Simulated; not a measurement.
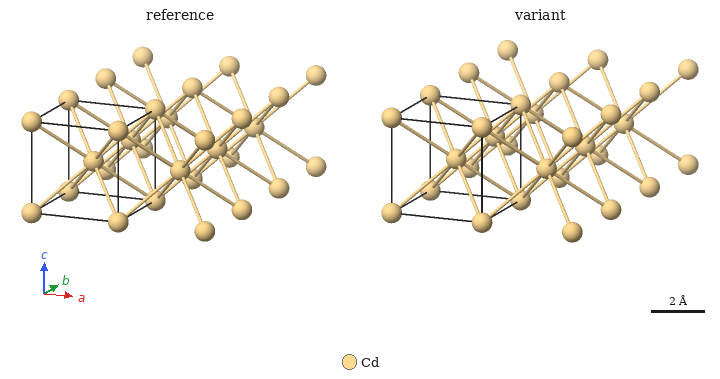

Left: a symmetric starting cell of Cd. Right: the same structure after one change, at the same scale. The picture is a ball-and-stick view of the conventional cell (2 times the calculation's cell), repeated 2 × 3 × 1 with one cell outlined, seen slightly off an axis. Lengths and directions refer to the drawn axes.

Method: DFT PBE, scalar-relativistic, plane waves, PAW. Settings: plane-wave cutoff 420 eV; k-point mesh 16 × 16 × 16; occupations gaussian; smearing width 0.1 eV; no spin polarisation.

Which change leads from the left to the right?

All lengths are scaled by +4.3 % (volume +13.5 %), the atoms keeping their fractional coordinates. No relaxation follows. The starting cell wasn't computed here and needn't be at equilibrium, so the pressure needn't be due to the change alone.

How do the computed properties respond?

Among the bonded contacts that change: Cd–Cd 3.091 → 3.224 Å. The space group stays Im-3m (No. 229). The pressure is −2.7 GPa (not all of it need come from the change, since the unchanged cell can be under pressure at this level too). All forces vanish by symmetry.

Cost: the PBE single point behind this took 2 s (wall time) on one thread (processor not recorded). The program was a development build.
